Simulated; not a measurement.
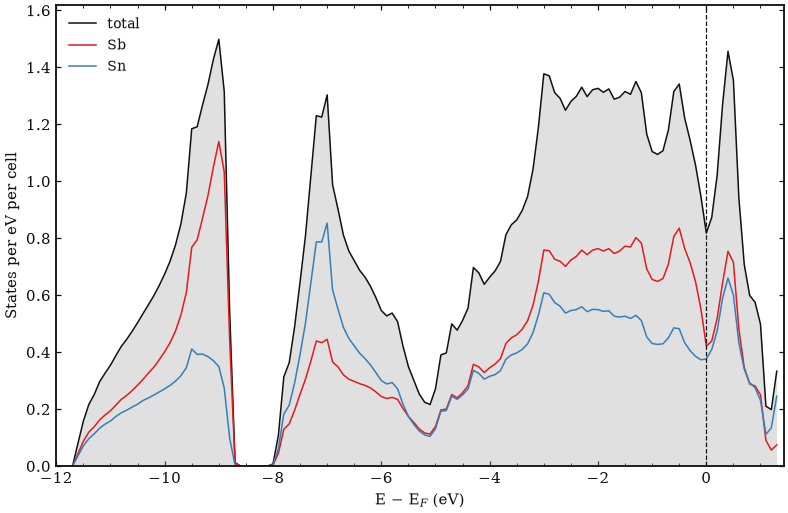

Density of states of rocksalt SnSb, space group Fm-3m (No. 225), 2 atoms in the primitive cell (cubic a = 6.130 Å). RPBE, built-in PAW, spin-orbit coupling, no magnetisation, 8×8×8 k mesh in the self-consistent step, 420 eV cutoff, tetrahedron occupations. Energies are counted from the Fermi level. The partial curves are projected on Löwdin-orthogonalised atomic shells.

It is a metal. The density of states at the Fermi level is about 0.94 per eV and cell (mean within 0.25 eV), or 0.47 per atom. By projected weight, the states within 0.3 eV of the Fermi level are Sb (55 %) and Sn (45 %).

The density of states comes from the program's own step for it, whose mesh and broadening can differ from those of the self-consistent step. The PAW data sets were made with another functional. The cell is at 3 GPa in this functional. Most measured crystals of this composition in the Crystallography Open Database have another space group (No. 166).

The run behind this (2 atoms in its input) took 19 s on one thread of Intel Xeon Platinum 8581C (Emerald Rapids), with a peak memory of 0.54 GiB. The host was shared, so the time is rough. The program was a development build.
